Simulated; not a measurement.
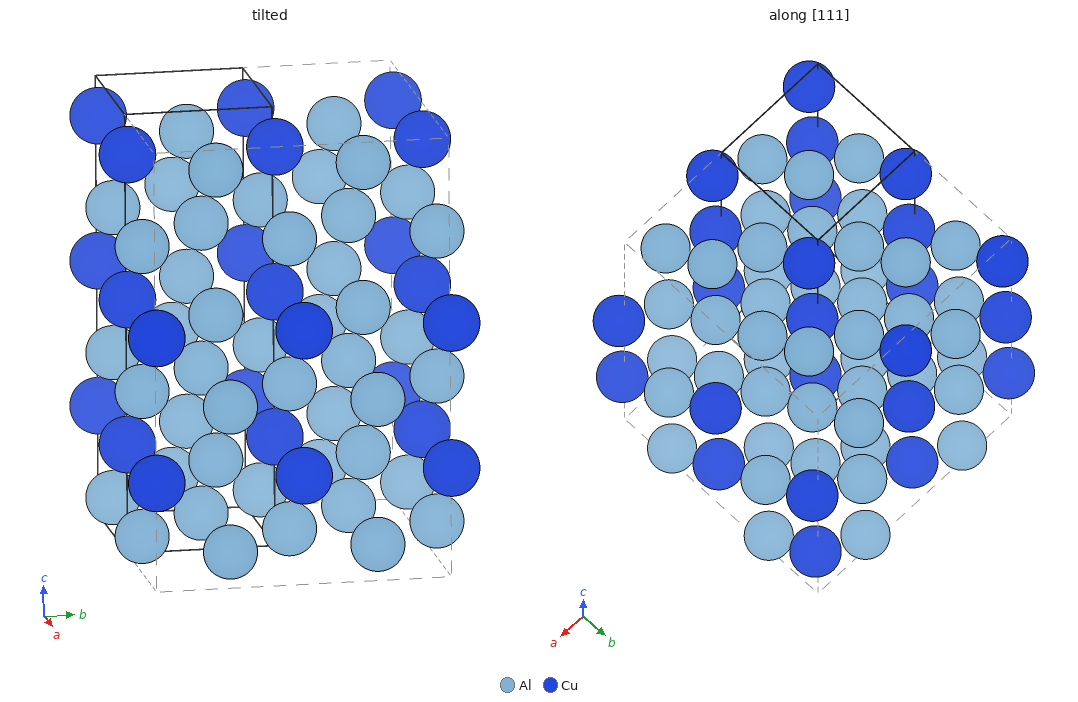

Drawn in the spheres-only manner and seen slightly off an axis and along [111]. One conventional unit cell is drawn solid; the view covers 2×2×1 cells. Cell: a = 3.892 Å, b = 3.892 Å, c = 11.684 Å, α = 90.00°, β = 91.91°, γ = 90.00°.

Chemical formula Al₃Cu. The symmetry is that of Pm (No. 6), on a primitive monoclinic lattice. With Z = 3, the cell contains 9 Al, 3 Cu.

It goes back to a structure listed in the Materials Project. The cell was then strained or its atoms displaced on purpose. The program was used for an electronic-structure calculation on it.

At this level of theory the run's own cell isn't at rest (force components up to 0.7 eV/Å), so its distances can differ from those at equilibrium, the more so the softer the solid.

Cost: the PBEsol single point behind this (12 atoms in its input) took 88 s on 2 threads of Arm Neoverse V2, with a peak memory of 1.3 GiB. The host was shared, and the program was a development build.
